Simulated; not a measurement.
Geometry relaxation, with input and output: Ir

- system: Ir (P6₃/mmc, 2 atoms in the cell)
- method: DFT r2SCAN, scalar-relativistic, plane waves, PAW, no spin polarisation

The structure was made by swapping elements on the sites of another compound; it need not be a known phase. It belongs to a series of runs on one base structure; here: Rh -> Ir on all its sites, cell and atoms relaxed. Figures and captions count atoms from 1; the log counts them from 0 in places.

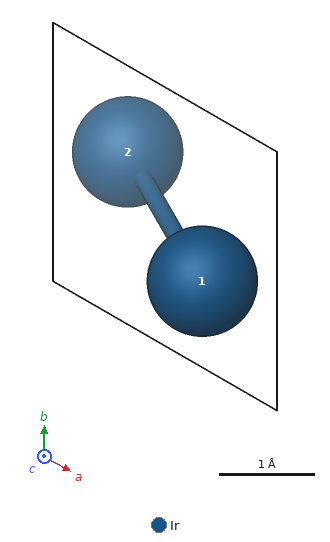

The input geometry (ball-and-stick view of the cell of the calculation, along the c axis; atoms are numbered from 1 in the order of the input). An atom can appear more than once, as a periodic image.

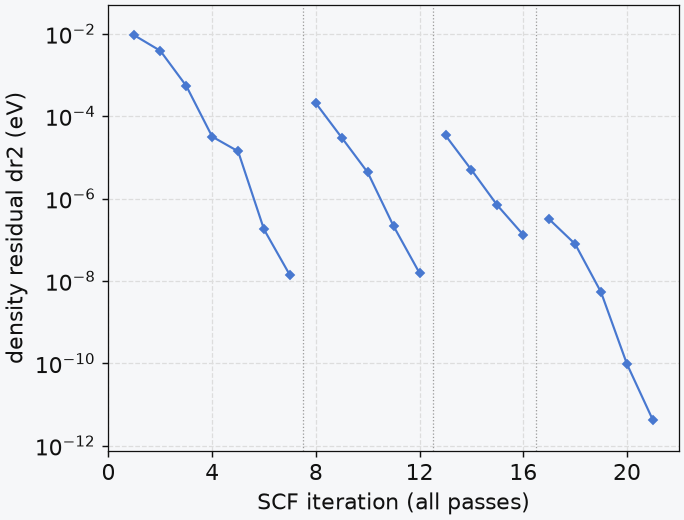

Convergence of the self-consistent field: density residual dr2 against the SCF iteration. The dotted lines part the SCF passes of the relaxation: geometry steps, rejected trials and re-solves on a re-selected basis. The passes take 7, 5, 4 and 5 iterations.

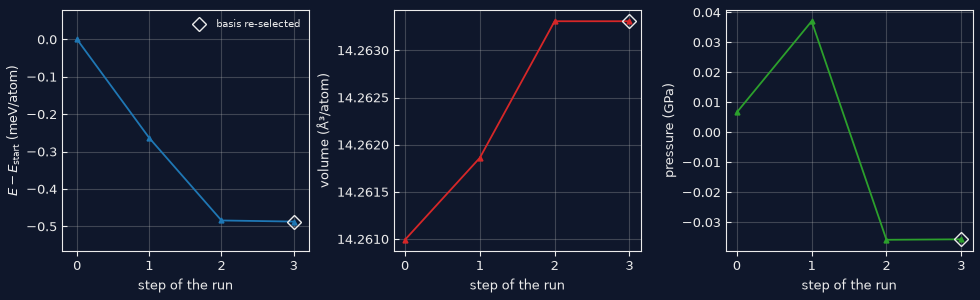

Progress of the relaxation, step by step (the first geometry is step 0 here and step 1 in the log). The atoms keep their places relative to the cell (all moves are under 0.005 Å). Among the contacts that change: Ir1–Ir1 2.723 → 2.729 Å, Ir1–Ir2 2.721 → 2.715 Å. The space group stays P6_3/mmc (No. 194). Over 2 geometry steps the energy falls by 0.5 meV per atom. All forces vanish by symmetry, so only the cell relaxes. Pressure: 0.01 GPa at the start and −0.04 GPa at the end. A last SCF at the same geometry on a re-selected plane-wave basis shifts the energy by next to nothing (0.0 meV per atom). (Atoms are counted from 1 in the order of the input.)

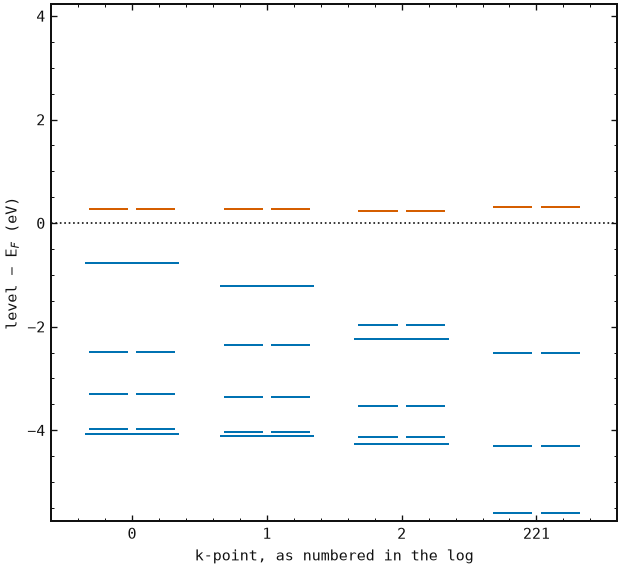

Kohn–Sham levels near the Fermi level (dotted) at the few k-points that the log prints; levels within 0.02 eV of each other stand side by side. The system is metallic on the full mesh.

These pictures come from the run below.

Input file
```yaml
crystal:
  lattice:
    - [2.723286441, 0.0, 0.0]
    - [-1.3616432205, 2.3584352397, 0.0]
    - [0.0, 0.0, 4.4408142777]
  atoms:
    - { symbol: Ir, position: [0.6666666667, 0.3333333333, 0.75] }
    - { symbol: Ir, position: [0.3333333333, 0.6666666667, 0.25] }
basis:
  ecutwfc: 500
kpoints:
  mp_grid: { grid: [18, 18, 10] }
hamiltonian:
  xc: r2scan
scf:
  occupations: { method: gaussian, width: 0.1 }
output:
  forces: true
  stress: true
  eigenvalues: true
relax:
  adjacent_minimum: "off"
  f_tol: 0.01
  max_steps: 60
  cell: { stress_tol: 0.1 }
```

Command:
```bash
dft run input.yaml --threads 1 --pin off --max-ram 2560MiB --backend cpu --events-out ev --progress --plain --runs-dir out
```

The program's output
```
Engine: dft, x86_64-unknown-linux-gnu
Pseudopotentials: kind: paw
Pseudopotential: Ir, paw, valence charge 17, recommended cutoff 500 eV (meta_gga), Ir.paw
Functional definition: r2SCAN
  parameter k0 = 0.174
  parameter k1 = 0.065
  parameter a1 = 4.9479
  exchange = r2scan_x(k0 = k0, k1 = k1, a1 = a1)
  correlation = r2scan_c
Crystal: 2 atoms, lattice volume = 28.522 Å³
Basis set: ecut = 500 eV, 701 PW (Γ), exchange–correlation on 80×80×144 points (64 copies of the dense FFT grid, shifted against one another)
Bands: 21, of which v1, the nominal top of the filled ones, is band 17 counted from 1 (16 counted from 0)
Symmetry: 24 space group operations
Space group: P63/mmc (ITA 194), of the structure as read, at distance tolerance 3.1e-5 Å
k-points: 222 of 3240
Non-local potential: Ir, projectors of the file, l = 0: 3, l = 1: 2, l = 2: 2, l = 3: 1
PAW form: soft (Blöchl's): semilocal exchange-correlation on the pseudo side does not see the compensation charge
PAW frozen core: Ir, regenerated for the run's functional (the file was generated under x = pbe(κ = 0.804, μ = 0.2195149727645171), c = pbe(β = 0.06672455060314922))
PAW one-centre angular grid: Ir, 590 points (default); XC on 160 Gauss nodes
Initial density: superposition of atomic densities (neutral atoms: chi_scale 0, normalization atom), corrected by the library's trained network
Initial wavefunctions: pseudopotential atomic-orbital guess
Functional: x = r2scan, c = r2scan; τ floored in thin density (d = 2e-4 eV/Å³)
SCF iter   1: F=—  HF=-23897.214346 eV  |F-HF|=—  |Δ(HF+E_count)|=         —  Δρ=1.08e-2  dr2=9.22e-3  dr2_τ=5.89e-2  ethr=1.77e-3  ⟨swp⟩=5.2  Hψ=18634  notcnv=0
preconditioner: auto → none  [metal: Δε(μ)=0.001 eV  Ē_g=8.360 eV  σ=0.100 eV  W_gap=0.01  n_scr=8 (ndim 8)  ℏωp=29.5 eV  f_vac=0.000  D(μ)=1.97/eV (n_scr^D=22)  sad-step TF]
SCF iter   2: F=—  HF=-23897.269815 eV  |F-HF|=—  |Δ(HF+E_count)|=   5.55e-2  Δρ=6.57e-3  dr2=3.89e-3  dr2_τ=5.84e-4  ethr=2.71e-5  ⟨swp⟩=2.0  Hψ=8945  notcnv=0  defer=11
SCF iter   3: F=—  HF=-23897.274533 eV  |F-HF|=—  |Δ(HF+E_count)|=   4.72e-3  Δρ=1.40e-3  dr2=5.47e-4  dr2_τ=8.07e-5  ethr=1.14e-5  ⟨swp⟩=2.2  Hψ=7130  notcnv=0  defer=11
SCF iter   4: F=—  HF=-23897.274510 eV  |F-HF|=—  |Δ(HF+E_count)|=   2.29e-5  Δρ=4.10e-4  dr2=3.20e-5  dr2_τ=3.96e-6  ethr=1.61e-6  ⟨swp⟩=2.0  Hψ=6584  notcnv=0  defer=11
SCF iter   5: F=—  HF=-23897.274617 eV  |F-HF|=—  |Δ(HF+E_count)|=   1.06e-4  Δρ=2.44e-4  dr2=1.41e-5  dr2_τ=1.18e-6  ethr=9.42e-8  ⟨swp⟩=2.0  Hψ=6611  notcnv=0  defer=11
SCF iter   6: F=—  HF=-23897.274643 eV  |F-HF|=—  |Δ(HF+E_count)|=   2.69e-5  Δρ=2.82e-5  dr2=1.78e-7  dr2_τ=7.56e-9  ethr=4.15e-8  ⟨swp⟩=2.1  Hψ=6803  notcnv=0  defer=11
SCF iter   7: F=-23897.274644 eV  HF=-23897.274644 eV  |F-HF|=1.19e-8  |Δ(HF+E_count)|=   3.78e-7  Δρ=7.77e-6  dr2=1.38e-8  dr2_τ=7.80e-10  ethr=2.94e-10  ⟨swp⟩=6.1  Hψ=19779  notcnv=0
SCF 1 converged in 7 iterations: F = -23897.274644 eV  dr2 = 1.38e-8
  greatest PAW one-centre occupation: 1.000 electrons in one spin orbital (limit 2), on the Ir atom at site 1 (counted from 0), in its partial waves of l = 0
relax step   1: F+E_penalty+E_count = -23897.27464386 eV  Δ(F+E_penalty+E_count) = +0.000e0 eV  max|allowed force component| = 1.388e-16 eV/Å  Δτ_max = 0.0000 Å  P = +0.007 GPa  Ω = 28.522 Å³  (7 SCF iters, dr2 threshold 1.00e-7 eV, accepted)
Crystal: 2 atoms, lattice volume = 28.524 Å³
Basis set: ecut = 500 eV, 713 PW (Γ), exchange–correlation on 80×80×144 points (64 copies of the dense FFT grid, shifted against one another)
Initial density: handed on by an earlier stage of this run
Initial wavefunctions: those handed on with the density
iter 1 solved again at ethr=5.81e-7 eV; its pass at ethr=3.10e-3 eV (dr2=1.97e-4 eV) is discarded
SCF iter   1: F=—  HF=-23897.271200 eV  |F-HF|=—  |Δ(HF+E_count)|=         —  Δρ=1.33e-3  dr2=2.07e-4  dr2_τ=6.20e-3  ethr=5.81e-7  ⟨swp⟩=2.3  Hψ=27006  notcnv=0
preconditioner: auto → none  [metal: Δε(μ)=0.015 eV  Ē_g=8.355 eV  σ=0.100 eV  W_gap=0.08  n_scr=8 (ndim 8)  ℏωp=29.5 eV  f_vac=0.000  D(μ)=1.92/eV (n_scr^D=22)]
SCF iter   2: F=—  HF=-23897.275165 eV  |F-HF|=—  |Δ(HF+E_count)|=   3.96e-3  Δρ=6.41e-4  dr2=3.01e-5  dr2_τ=7.98e-6  ethr=5.81e-7  ⟨swp⟩=2.0  Hψ=8481  notcnv=0
SCF iter   3: F=—  HF=-23897.275168 eV  |F-HF|=—  |Δ(HF+E_count)|=   3.26e-6  Δρ=2.80e-4  dr2=4.32e-6  dr2_τ=7.67e-7  ethr=8.86e-8  ⟨swp⟩=2.3  Hψ=7616  notcnv=0
SCF iter   4: F=—  HF=-23897.275171 eV  |F-HF|=—  |Δ(HF+E_count)|=   3.09e-6  Δρ=4.01e-5  dr2=2.13e-7  dr2_τ=1.89e-8  ethr=1.27e-8  ⟨swp⟩=2.0  Hψ=6789  notcnv=0
SCF iter   5: F=-23897.275171 eV  HF=-23897.275171 eV  |F-HF|=7.52e-9  |Δ(HF+E_count)|=   3.45e-8  Δρ=7.80e-6  dr2=1.55e-8  dr2_τ=3.78e-9  ethr=5.88e-10  ⟨swp⟩=4.4  Hψ=16383  notcnv=0
SCF 2 converged in 5 iterations: F = -23897.275171 eV  dr2 = 1.55e-8
relax step   2: F+E_penalty+E_count = -23897.27517123 eV  Δ(F+E_penalty+E_count) = -5.274e-4 eV  max|allowed force component| = 9.946e-17 eV/Å  Δτ_max = 0.0000 Å  P = +0.037 GPa  Ω = 28.524 Å³  energy of the carried Pulay correction = +8.077e-7 eV  (5 SCF iters, dr2 threshold 2.00e-7 eV, accepted)
Crystal: 2 atoms, lattice volume = 28.527 Å³
iter 1 solved again at ethr=7.13e-8 eV; its pass at ethr=3.10e-3 eV (dr2=2.42e-5 eV) is discarded
SCF iter   1: F=—  HF=-23897.274937 eV  |F-HF|=—  |Δ(HF+E_count)|=         —  Δρ=5.28e-4  dr2=3.43e-5  dr2_τ=1.05e-3  ethr=7.13e-8  ⟨swp⟩=3.0  Hψ=25389  notcnv=0
preconditioner: auto → none  [metal: Δε(μ)=0.016 eV  Ē_g=8.349 eV  σ=0.100 eV  W_gap=0.09  n_scr=8 (ndim 8)  ℏωp=29.5 eV  f_vac=0.000  D(μ)=1.94/eV (n_scr^D=22)]
SCF iter   2: F=—  HF=-23897.275611 eV  |F-HF|=—  |Δ(HF+E_count)|=   6.74e-4  Δρ=2.53e-4  dr2=5.00e-6  dr2_τ=1.34e-6  ethr=7.13e-8  ⟨swp⟩=2.0  Hψ=8491  notcnv=0
SCF iter   3: F=—  HF=-23897.275611 eV  |F-HF|=—  |Δ(HF+E_count)|=   4.40e-7  Δρ=1.09e-4  dr2=6.86e-7  dr2_τ=1.27e-7  ethr=1.47e-8  ⟨swp⟩=2.3  Hψ=7695  notcnv=0
SCF iter   4: F=-23897.275612 eV  HF=-23897.275612 eV  |F-HF|=5.52e-8  |Δ(HF+E_count)|=   4.49e-7  Δρ=4.66e-5  dr2=1.32e-7  dr2_τ=1.68e-8  ethr=5.88e-10  ⟨swp⟩=5.0  Hψ=18484  notcnv=0
SCF 3 converged in 4 iterations: F = -23897.275612 eV  dr2 = 1.32e-7
relax step   3: F+E_penalty+E_count = -23897.27561156 eV  Δ(F+E_penalty+E_count) = -4.403e-4 eV  max|allowed force component| = 2.591e-16 eV/Å  Δτ_max = 0.0000 Å  P = -0.036 GPa  Ω = 28.527 Å³  energy of the carried Pulay correction = -2.194e-6 eV  (4 SCF iters, dr2 threshold 2.00e-7 eV, accepted)
Initial wavefunctions: pseudopotential atomic-orbital guess (no wavefunctions were taken with the density)
iter 1 solved again at ethr=8.51e-9 eV; its pass at ethr=3.10e-3 eV (dr2=2.89e-6 eV) is discarded
SCF iter   1: F=—  HF=-23897.275565 eV  |F-HF|=—  |Δ(HF+E_count)|=         —  Δρ=1.99e-4  dr2=3.15e-7  dr2_τ=1.27e-7  ethr=8.51e-9  ⟨swp⟩=3.9  Hψ=33248  notcnv=0
preconditioner: auto → none  [metal: Δε(μ)=0.014 eV  Ē_g=8.349 eV  σ=0.100 eV  W_gap=0.08  n_scr=8 (ndim 8)  ℏωp=29.5 eV  f_vac=0.000  D(μ)=1.94/eV (n_scr^D=22)]
SCF iter   2: F=—  HF=-23897.275604 eV  |F-HF|=—  |Δ(HF+E_count)|=   3.82e-5  Δρ=9.96e-5  dr2=7.90e-8  dr2_τ=8.47e-7  ethr=9.26e-10  ⟨swp⟩=2.1  Hψ=6293  notcnv=0
SCF iter   3: F=—  HF=-23897.275618 eV  |F-HF|=—  |Δ(HF+E_count)|=   1.44e-5  Δρ=6.12e-6  dr2=5.33e-9  dr2_τ=3.42e-9  ethr=2.32e-10  ⟨swp⟩=2.0  Hψ=6680  notcnv=0
SCF iter   4: F=—  HF=-23897.275618 eV  |F-HF|=—  |Δ(HF+E_count)|=   1.83e-8  Δρ=1.28e-6  dr2=9.58e-11  dr2_τ=5.01e-11  ethr=1.57e-11  ⟨swp⟩=2.3  Hψ=7802  notcnv=0
SCF iter   5: F=-23897.275618 eV  HF=-23897.275618 eV  |F-HF|=3.27e-11  |Δ(HF+E_count)|=  7.24e-10  Δρ=2.17e-7  dr2=4.19e-12  dr2_τ=1.96e-12  ethr=1.00e-12  ⟨swp⟩=4.1  Hψ=15266  notcnv=0
SCF 4 converged in 5 iterations: F = -23897.275618 eV  dr2 = 4.19e-12
relax step   4: F+E_penalty+E_count = -23897.27561813 eV  Δ(F+E_penalty+E_count) = -6.572e-6 eV  max|allowed force component| = 2.591e-16 eV/Å  Δτ_max = 0.0000 Å  P = -0.036 GPa  Ω = 28.527 Å³  stress off target by 7.02e-2 GPa  SCF on the basis re-selected at this cell (its energy is not comparable with the rows above)  (5 SCF iters)
basis re-selected at this cell: Δ(F+E_penalty+E_count) = -6.572e-6 eV, ΔP = +0.000 GPa vs the last step (what re-selecting the basis moved, of the pressure what is left beyond the Pulay correction that the steps carried, after the strain that the cell walked since its last selection, with what the two solves' SCF thresholds leave and, on support functions, any second-order correction that the steps lacked; it is no measure of the basis error at this ecutwfc). This SCF's stress stands 7.02e-2 GPa from its target on what of the cell is left free (relax.cell.stress_tol is 1.00e-1 GPa) and its largest allowed force component is 2.59e-16 eV/Å (relax.f_tol is 1.00e-2 eV/Å): within both
SCF converged after 5 iterations
Free energy (F): -23897.275618 eV
Harris-Foulkes:  -23897.275618 eV  (|F-HF|=3.27e-11)
Internal energy: -23897.265938 eV  (E = F + TS)
E sigma→0 (E₀):  -23897.270778 eV
Entropy (-TS):   -0.009680 eV (-4.840 meV/atom)
Fermi energy:    25.461565 eV
--- Per-component energies (eV) ---
  E_band       = -208.370279
  E_kinetic    = 1246.996339
  E_local      = -2152.418434  (includes V_loc(G=0)·N_el)
  E_nonlocal   = 147.908965
  E_hartree    = 827.051098
  E_xc         = -510.792515
  E_vxc        = -667.006208  (∫ρ·V_xc dr)
  E_paw        = -18499.429443  (= ΣΔE_a)
  E_vpaw       = -479.394303  (= ΣTr[D̂ρ^β])
  E_aug_tail   = -0.000024  (compensation charges beyond the density's cutoff)
  E_vtau       = 41.441225  (kinetic-family band-sum trace: ∫τ·v_τ [+ j·A + Jᵃ·Aᵃ] dr)
  E_ewald      = -4955.948137
  E_core_change = -0.633787  (= ΣΔE_core)
  E_smearing   = -0.009680  (= −TS)
  E_closure    = 0.000000  (closes the sum)
  Σ components = -23897.275618   (vs F -23897.275618, Δ=0.00e0)
--- Forces (eV/Å), atoms counted from 1 ---
  atom   1  Ir    -0.00000000     0.00000000     0.00000000
  atom   2  Ir     0.00000000    -0.00000000     0.00000000
  max |Σ_I F_I| component: 3.70e-17 eV/Å
--- Stress (GPa, compression-positive) ---
       -0.018398       0.000000       0.000000
        0.000000      -0.018398      -0.000000
        0.000000      -0.000000      -0.070217
  P = ⅓ Tr σ = -0.0357 GPa (-0.357 kbar)
--- Band table (eV; the first three rows and the last of 222) ---
  k-point 0: bands = ["-69.5797", "-69.5045", "-26.2695", "-25.5385", "-25.5385", "-25.4274", "-25.4166", "-25.4166", "13.8896", "17.0156", "21.3961", "21.4900", "21.4900", "22.1607", "22.1607", "22.9660", "22.9660", "24.6983", "25.7271", "25.7271", "32.8776"]
  k-point 1: bands = ["-69.5779", "-69.5063", "-26.2498", "-25.5355", "-25.5355", "-25.4489", "-25.4196", "-25.4196", "14.0079", "17.0250", "21.3406", "21.4327", "21.4327", "22.0990", "22.0990", "23.1151", "23.1151", "24.2495", "25.7248", "25.7248", "33.4944"]
  k-point 2: bands = ["-69.5726", "-69.5117", "-26.1922", "-25.5269", "-25.5269", "-25.5110", "-25.4283", "-25.4283", "14.3526", "17.0321", "21.1915", "21.3266", "21.3266", "21.9366", "21.9366", "23.2314", "23.4880", "23.4880", "25.6917", "25.6917", "35.0259"]
  k-point 221: bands = ["-69.4898", "-69.4898", "-26.0867", "-26.0867", "-25.9068", "-25.9068", "-25.5790", "-25.5790", "18.9251", "18.9251", "19.8532", "19.8532", "21.1549", "21.1549", "22.9546", "22.9546", "25.7711", "25.7711", "32.8802", "32.8802", "33.6731"]
--- Relaxed structure (3 steps of the walk, 3 accepted, 1 SCFs on fresh bases) ---
  F+E_penalty+E_count = -23897.27561813 eV   max|allowed force component| = 2.591e-16 eV/Å   (the final SCF, on the basis selected at the relaxed cell)
  cell:  # Å, volume = 28.5266 Å³
    - [2.7292418089455346, 2.74658996366322e-33, 4.577649939438699e-34]
    - [-1.3646209044727673, 2.3635927396174288, -8.777329481818929e-20]
    - [7.464691522443842e-34, -1.6527267497919e-19, 4.422171102696769]
  atoms:
    - { symbol: Ir, position: [0.6666666666666665, 0.3333333333333333, 0.75] }
    - { symbol: Ir, position: [0.3333333333333333, 0.6666666666666666, 0.25] }
```

Trajectory as extended XYZ (Å, eV, eV/Å), 4 frames, from step=1 to step=4
```
2
Lattice="2.7233 0.0000 0.0000 -1.3616 2.3584 0.0000 0.0000 0.0000 4.4408" Properties=species:S:1:pos:R:3:forces:R:3 step=1 energy=-23897.27464 pressure_GPa=0.01
Ir    1.3616    0.7861    3.3306    0.0000   0.0000   0.0000
Ir    0.0000    1.5723    1.1102    0.0000   0.0000   0.0000
2
Lattice="2.7332 0.0000 0.0000 -1.3666 2.3670 0.0000 0.0000 0.0000 4.4089" Properties=species:S:1:pos:R:3:forces:R:3 step=2 energy=-23897.27517 pressure_GPa=0.04
Ir    1.3666    0.7890    3.3067    0.0000   0.0000   0.0000
Ir    0.0000    1.5780    1.1022    0.0000   0.0000   0.0000
2
Lattice="2.7292 0.0000 0.0000 -1.3646 2.3636 0.0000 0.0000 0.0000 4.4222" Properties=species:S:1:pos:R:3:forces:R:3 step=3 energy=-23897.27561 pressure_GPa=-0.04
Ir    1.3646    0.7879    3.3166    0.0000   0.0000   0.0000
Ir    0.0000    1.5757    1.1055    0.0000   0.0000   0.0000
2
Lattice="2.7292 0.0000 0.0000 -1.3646 2.3636 0.0000 0.0000 0.0000 4.4222" Properties=species:S:1:pos:R:3:forces:R:3 step=4 energy=-23897.27562 pressure_GPa=-0.04
Ir    1.3646    0.7879    3.3166    0.0000   0.0000   0.0000
Ir    0.0000    1.5757    1.1055    0.0000   0.0000   0.0000
```

Key numbers

- outcome: converged
- space group (tolerance 0.01 Å): P6₃/mmc (194)
- electrons treated: 34
- free energy: −23897.2756 eV
- Fermi energy: 25.462 eV
- gap on the k-point mesh: none (metallic)
- pressure: −0.04 GPa
- final volume: 28.53 Å³
- largest force (length of the vector) at the end: under 0.001 eV/Å
- final cell: a = 2.729 Å, b = 2.729 Å, c = 4.422 Å, α = 90.00°, β = 90.00°, γ = 120.00°
- hardware: 1 thread of Intel Xeon @ 2.50GHz (Skylake/Cascade Lake), 189 GiB of memory available, shared host
- wall time: 1.7 min
- peak memory: 0.51 GiB

Spin–orbit coupling is left out, which matters for Ir.
